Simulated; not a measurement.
```cif
data_structure
_symmetry_space_group_name_H-M 'P 1'
_symmetry_Int_Tables_number 1
_cell_length_a 4.9156
_cell_length_b 11.9803
_cell_length_c 4.5531
_cell_angle_alpha 90.000
_cell_angle_beta 90.000
_cell_angle_gamma 90.000
_cell_volume 268.13
loop_
_atom_site_label
_atom_site_type_symbol
_atom_site_fract_x
_atom_site_fract_y
_atom_site_fract_z
_atom_site_occupancy
Pb1 Pb 0.00000 0.57800 0.75000 1
Pb2 Pb 0.50000 0.07800 0.75000 1
Pb3 Pb 0.00000 0.42200 0.25000 1
Pb4 Pb 0.50000 0.92200 0.25000 1
Sr1 Sr 0.00000 0.86800 0.75000 1
Sr2 Sr 0.50000 0.36800 0.75000 1
Sr3 Sr 0.00000 0.13200 0.25000 1
Sr4 Sr 0.50000 0.63200 0.25000 1
```

Space group Cmcm; not relaxed (largest force 0.9 eV/Å); computed pressure about 3 GPa in this cell.

Method: Kohn-Sham DFT of a periodic cell, PBEsol, built-in PAW.

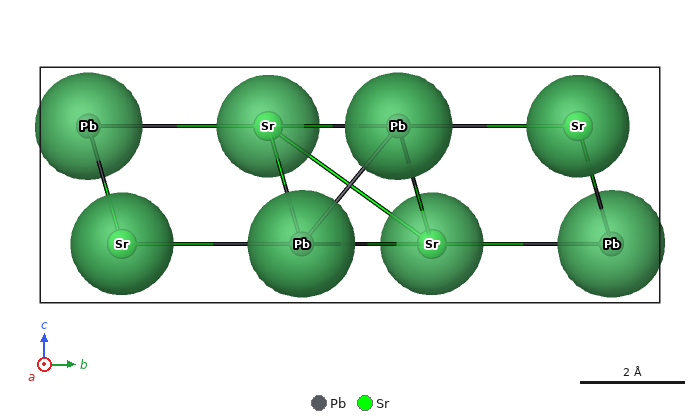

SrPb. Isosurface of the valence pseudo-density at 0.6 e/Å³ (green), seen along the a axis. Sticks mark near contacts.

Q: Which contacts does the surface bridge?

A: At this value the density breaks into separate islands; it holds about 65 % of the electrons treated as valence (semicore included). It bridges none of the near contacts. It is pinched off along the sampled Pb–Pb (2.95 Å), Sr–Pb (3.41 Å), Sr–Sr (3.90 Å) and Sr–Pb (3.47 Å) contacts. On the grid the lowest density along these lines, outside the cores, is 0.3 e/Å³ (Pb–Pb, 2.95 Å), 0.11 e/Å³ (Sr–Pb, 3.41 Å), 0.04 e/Å³ (Sr–Sr, 3.90 Å) and 0.1 e/Å³ (Sr–Pb, 3.47 Å).

Run time: a run of the PBEsol single point behind this (4 atoms in its input) took 9.6 s on one thread of Intel Xeon at 2.3 GHz, with a peak memory of 0.51 GiB. Command: `dft run input.yaml --threads 1 --pin off --max-ram 3584MiB --backend cpu --events-out ev --progress --plain --runs-dir out`. The host was shared with other jobs. The program was a development build.
